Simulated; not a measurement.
K₃ClO. A set of calculations on one system.

Space group Amm2. The cell comes from a database of computed structures, not from a measurement.

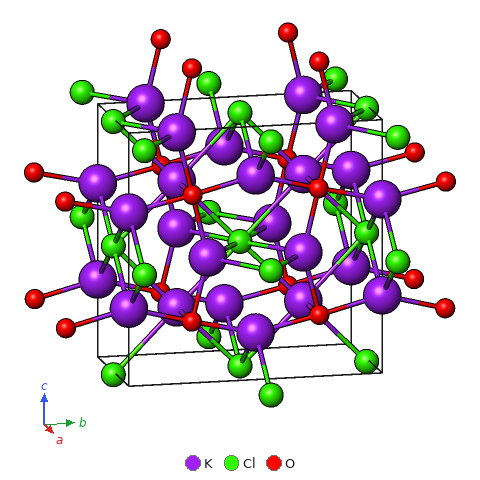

The conventional cell.

Input file:

```
crystal:
  lattice:
    - [5.24302534, 0.0, 0.0]
    - [0.0, 5.0538490439, 5.04094274]
    - [0.0, -5.0538490439, 5.04094274]
  atoms:
    - { symbol: K, position: [0.0, 0.68590527, 0.68590527] }
    - { symbol: K, position: [0.0, 0.18082255, 0.80391181] }
    - { symbol: K, position: [0.0, 0.80391181, 0.18082255] }
    - { symbol: K, position: [0.5, 0.990957, 0.49079501] }
    - { symbol: K, position: [0.5, 0.49079501, 0.990957] }
    - { symbol: K, position: [0.0, 0.30651248, 0.30651248] }
    - { symbol: Cl, position: [0.5, 0.98786075, 0.98786075] }
    - { symbol: Cl, position: [0.5, 0.49634237, 0.49634237] }
    - { symbol: O, position: [0.0, 0.49089378, 0.99370198] }
    - { symbol: O, position: [0.0, 0.99370198, 0.49089378] }
basis:
  ecutwfc: 420
  fft_grid_basis: typed
kpoints:
  mp_grid: { grid: [6, 4, 4] }
hamiltonian:
  xc: pbe
  pseudopotentials: { kind: paw }
scf:
  occupations: { method: gaussian, width: 0.05 }
output:
  forces: true
  stress: true
  eigenvalues: true
  bader: true
  write_density: true
  volumetric_format: npy
  elf: true
```

Run with:

```sh
dft run input.yaml --threads 2 --pin off --max-ram 4096MiB --backend cpu --events-out ev --progress --plain --runs-dir out
```

The picture shows the conventional cell (a = 5.24 Å, b = 10.11 Å, c = 10.08 Å, α = 90.00°, β = 90.00°, γ = 90.00°).

Method: DFT PBE, scalar-relativistic, plane waves, PAW.

Core electrons are frozen (PAW), so the maps are meaningful between the atoms, not at the nuclei.

## 1. Bonding charge

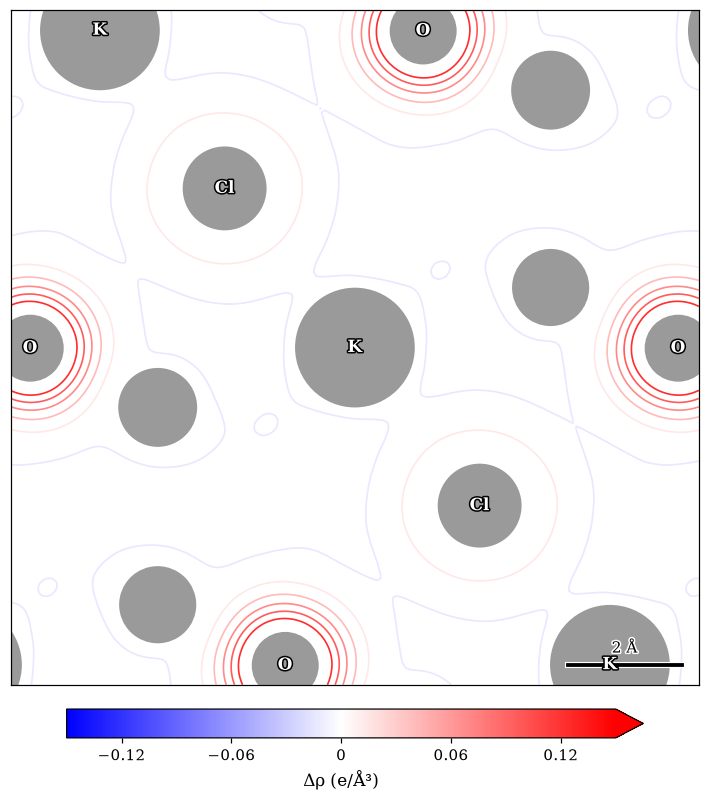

Bonding charge density, ρ(crystal) − Σ ρ(neutral atoms): a map on the (111) plane of the conventional cell, with grey discs over the atomic cores. Cores are masked to 1.0 Å (K), 0.7 Å (Cl) and 0.6 Å (O).

Question: Describe the bonding charge.

Answer: K–O (2.59 Å): Δρ is +0.02 e/Å³ at the midpoint (this contact isn't in the plane drawn). Cl–K (3.24 Å): Δρ is about zero at the midpoint, so little or no bond charge builds up halfway (this contact isn't in the plane drawn). Over the whole cell, outside the masked cores, the largest gain lies at the edge of the masked core of O, and the largest loss, 0.02 e/Å³, lies 2.1 Å from a potassium nucleus and 2.8 Å from a chlorine one. The rearranged charge, half the integral of |Δρ|, is about 0.24 e an atom. Bader charges: K +0.78, Cl −0.86 and O −1.47 e.

## 2. States by energy

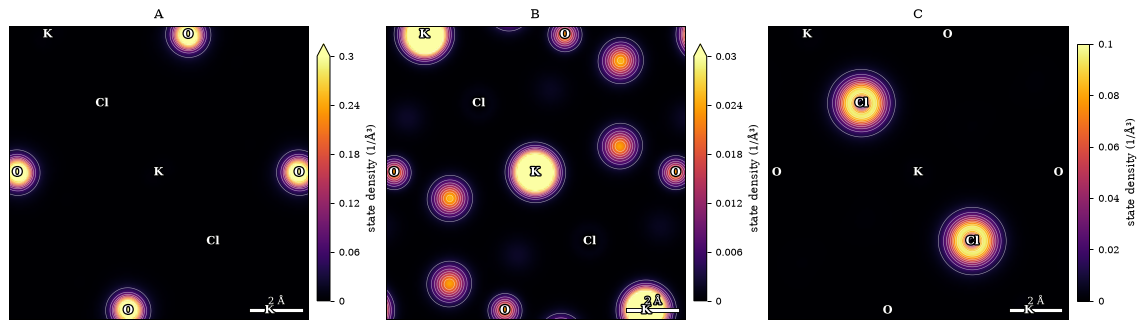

K₃ClO: densities of the states in three energy windows, on the (111) plane of the conventional cell.

Question: Match the panels to the energy ranges (zero at the valence-band maximum): −14.0 to −12.4 eV, −4.27 to −3.83 eV and −0.6 to 0.0 eV.

Answer: Panel A: −0.6 to 0.0 eV, the top of the valence band, mainly O 2p (95 %).
Panel B: −14.0 to −12.4 eV, a separate group of bands (semicore or deep states), mainly K 3p (95 %).
Panel C: −4.27 to −3.83 eV, a separate group of bands, mainly Cl 3p (95 %).
The characters are Löwdin shares on a minimal set of atomic orbitals.

## 3. Taking out a sublattice

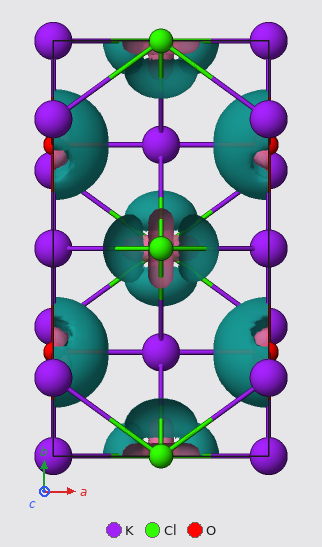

Density of the crystal less the densities of its K sublattice and of the rest (Cl and O), each computed alone with the atoms in place (the rest with spin, the K sublattice without): teal surfaces at +0.03 and pink ones at −0.03 e/Å³, in the conventional cell seen along the c axis (the regions close to the nuclei are left out). Cores are masked to 1.0 Å (K), 0.7 Å (Cl) and 0.6 Å (O).

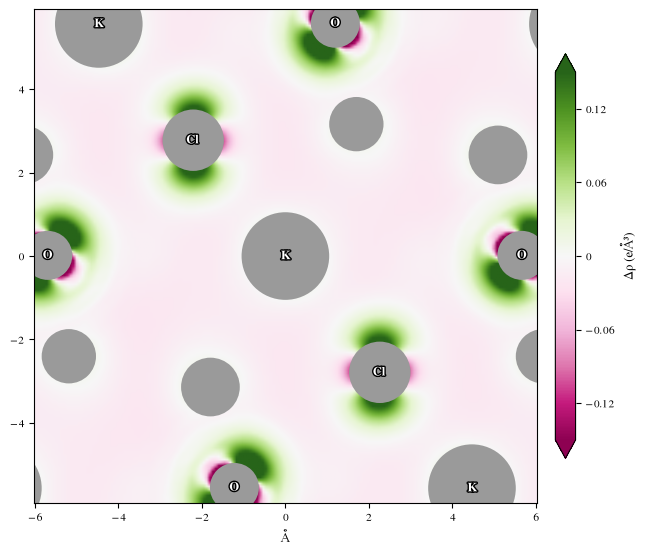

The same field as a map on the (111) plane of the conventional cell, with grey discs over the atomic cores.

Question: Which way does charge flow, and where does it go?

Answer: Over the whole cell, outside the masked cores, the largest gain lies at the edge of the masked core of O, and the largest loss lies at the edge of the masked core of O. About 0.5 e is rearranged for each K atom. By Bader's partition K carries +0.78 e, so it gives electrons to the rest.

Question: How much energy binds the K sublattice to the rest, with both frozen?

Answer: E(crystal) − E(K sublattice) − E(rest) is −4.3 eV for each K atom (negative: bound). The references are the frozen sublattices, not the elements, so this isn't a formation energy. A moment in a sublattice run without spin would make it less negative.

## 4. Putting it together

Charge passes from K (Pauling electronegativity 0.82, the largest loss an atom) to O (3.44, the largest gain), the direction that the scale predicts; the Bader charges fall short of whole formal charges, as they usually do.

Timing: 4 timed runs behind this (inputs of 4 to 10 atoms) took 26 s to 6.7 min of wall time each, on 2 threads of Arm Neoverse N1. The hosts were shared with other jobs. The program was a development build.
